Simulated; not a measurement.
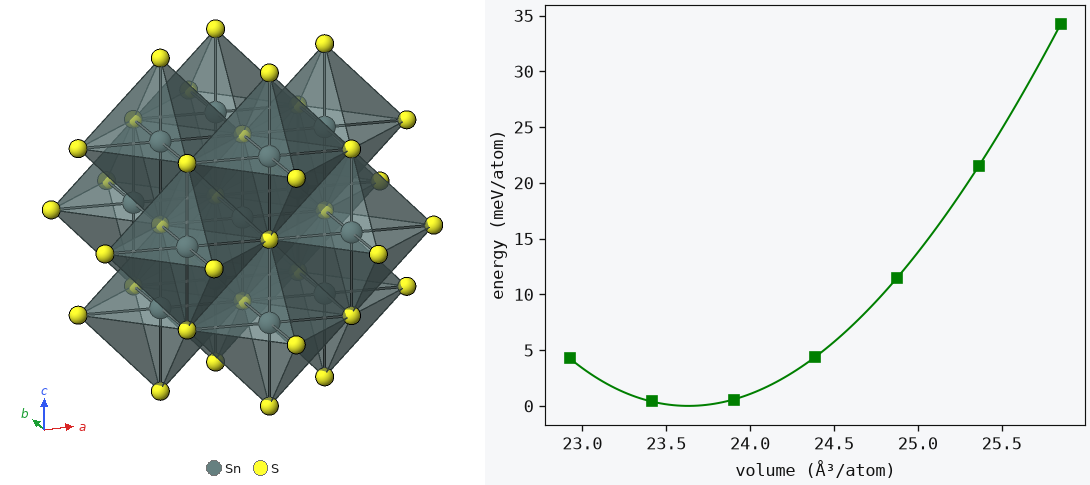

The plot gives the computed energy against volume for SnS, space group Fm-3m (No. 225). The conventional cell is drawn beside the plot.

The given structure:
```
Sn S
1.0
     0.00000    2.90000    2.90000
     2.90000    0.00000    2.90000
     2.90000    2.90000    0.00000
Sn S
1 1
Cartesian
  2.9000 2.9000 2.9000
  0.0000 0.0000 0.0000
```

How it was computed, with an electronic-structure code: plane-wave DFT, no spin polarisation; energies at scaled volumes of the given cell, shape and fractions fixed, counted from the fit's minimum, third-order Birch-Murnaghan fit. Level: PBEsol.

```csv
setting,value
k mesh,8×8×8
occupations,Fermi–Dirac
smearing width,0.05 eV
potentials,built-in PAW
wave cutoff,420 eV
density cutoff,1680 eV
```

From this curve and the settings, what does the calculation give for the pressure at the same points?

The pressure falls from 1.98 GPa at volume 22.93 Å³/atom to −4.58 GPa at 25.85 Å³/atom, and changes sign near 23.64 Å³/atom.

```csv
volume (Å³/atom),pressure (GPa)
22.93,1.98
23.41,0.58
23.90,-0.68
24.39,-1.81
24.88,-2.83
25.36,-3.75
25.85,-4.58
```

The PBEsol equation of state behind this (2 atoms in its input) needed 5.7 s of wall time on 2 threads of Arm Neoverse V2. The host was shared, so the time is rough. The program was a development build.
